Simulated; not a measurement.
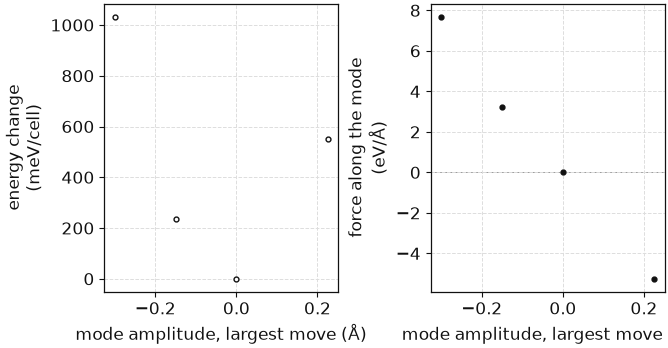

The figure shows the energy change and force along the mode against mode amplitude for Mg₃ZnO₄, space group R-3m (No. 166).

Cell as given: a = 10.008 Å, b = 10.008 Å, c = 10.008 Å, α = 17.38°, β = 17.38°, γ = 17.38°; 8 atoms.

Method: a normal mode of the cell frozen into a crystal at growing amplitude, by plane-wave density functional theory with PAW datasets, free energies less that of the undisturbed cell; scalar-relativistic. Level: PBE, no spin polarisation.

wave cutoff 420 eV; k mesh 12×12×12; occupations Gaussian; smearing width 0.05 eV; k shift (0, 0, 0) (mesh steps); start relaxed.

Give the values behind the plot as a table.

```json
{"mode amplitude, largest move (Å)": "-0.300", "energy change (meV/cell)": "1033.0", "force along the mode (eV/Å)": "7.7"}
{"mode amplitude, largest move (Å)": "-0.150", "energy change (meV/cell)": "234.4", "force along the mode (eV/Å)": "3.2"}
{"mode amplitude, largest move (Å)": "0.000", "energy change (meV/cell)": "0.0", "force along the mode (eV/Å)": "0.0"}
{"mode amplitude, largest move (Å)": "0.225", "energy change (meV/cell)": "550.4", "force along the mode (eV/Å)": "-5.3"}
```

Cost: 4 of the runs behind this (PBE single point; inputs of 8 atoms) needed 11 to 92 s of wall time each, on 2 threads of Intel Xeon 6975P-C (Granite Rapids). Launch command: `dft run input.yaml --threads 2 --pin off --max-ram 5120MiB --backend cpu --events-out ev --progress --plain --runs-dir out`. The hosts were shared with other jobs. The program was a development build.
